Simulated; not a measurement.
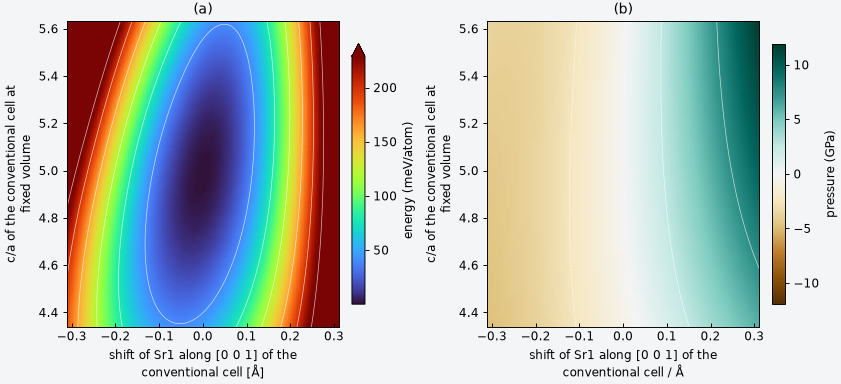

Sr2HN (R-3m, No. 166; 4 atoms in the cell). The energy is mapped over a free internal coordinate and the cell. The first coordinate is: shift of Sr1 along [0 0 1] of the conventional cell, Cartesian (0 0 1), its symmetry partners moved as symmetry demands (measured in the relaxed cell); the second: c/a of the conventional cell at fixed volume. Nothing is relaxed (all other coordinates fixed). The grid has 7 × 7 points. Points are written as (first, second). Energies: meV/atom, counted from the lowest grid point. The band gap closes in part of the range. Method: DFT PBE, scalar-relativistic, plane waves, PAW. Settings: cutoff 520 eV, k-mesh 9×9×9, gaussian smearing 0.05 eV, no spin polarisation.

Panel (a) is the energy and panel (b) the computed pressure on the same grid.

Drawn: a smooth colour map with a few white contour lines, one colour for all values above the top of the scale. Between grid points the surface is interpolated.

Q: How does the pressure vary over the map, and what is it at the lowest grid point?

A: It runs from −4.8 GPa at (−0.311 Å, 4.338) to 11.9 GPa at (0.311 Å, 5.634). At the lowest grid point, (0.000 Å, 4.986), it is 0.0 GPa.

Time and hardware: the run behind this (4 atoms in its input) took 6.8 min (wall time) on one thread of Intel Xeon Platinum 8259CL (Skylake/Cascade Lake). Command: `dft run input.yaml --threads 1 --pin off --max-ram 2048MiB --backend cpu --events-out ev --progress --plain --runs-dir out`. The host was shared, so the time is rough. The program was a development build.
